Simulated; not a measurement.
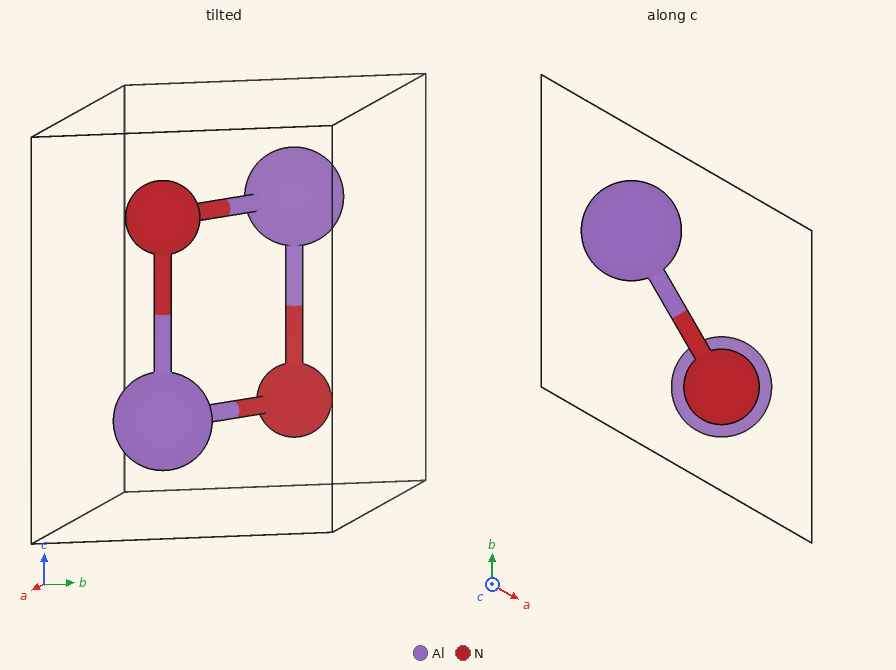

Shown here is a ball-and-stick view of the crystal, taken slightly off an axis and along the c axis. The wireframe shows the conventional unit cell.

AlN, space group P6_3/mmc (No. 194), a = 3.29 Å, b = 3.29 Å, c = 4.41 Å, α = 90.00°, β = 90.00°, γ = 120.00°.

Electronic-structure method: DFT PBEsol, scalar-relativistic, plane waves, PAW. Parameters: a basis cut at 420 eV, 9×9×6 k-mesh, Gaussian smearing of 0.02 eV, no spin polarisation.

Predict the gap.

Answer. A semiconductor at this level, with a gap of 2.75 eV on the k-mesh (the true edges may lie between mesh points, so the gap can be somewhat smaller).

Under what pressure is the structure?

Answer. The computed pressure is -7.7 GPa (stretched: it would shrink). The stress isn't hydrostatic: its largest component is 12.6 GPa in size.

Its origin is a structure listed in the Materials Project. The cell was then strained or its atoms displaced on purpose. A calculation with the program used it as input.

At this level of theory the cell isn't at rest (stretched, at -8 GPa), so its distances can differ from those at equilibrium, the more so the softer the solid.

Run time: the PBEsol single point behind this (4 atoms in its input) took 4.1 s of wall time on one thread (processor not recorded). Command: `dft run input.yaml --threads 1 --pin off --max-ram 1331MiB --backend cpu --events-out ev --progress --plain --runs-dir out`. The program was a development build.
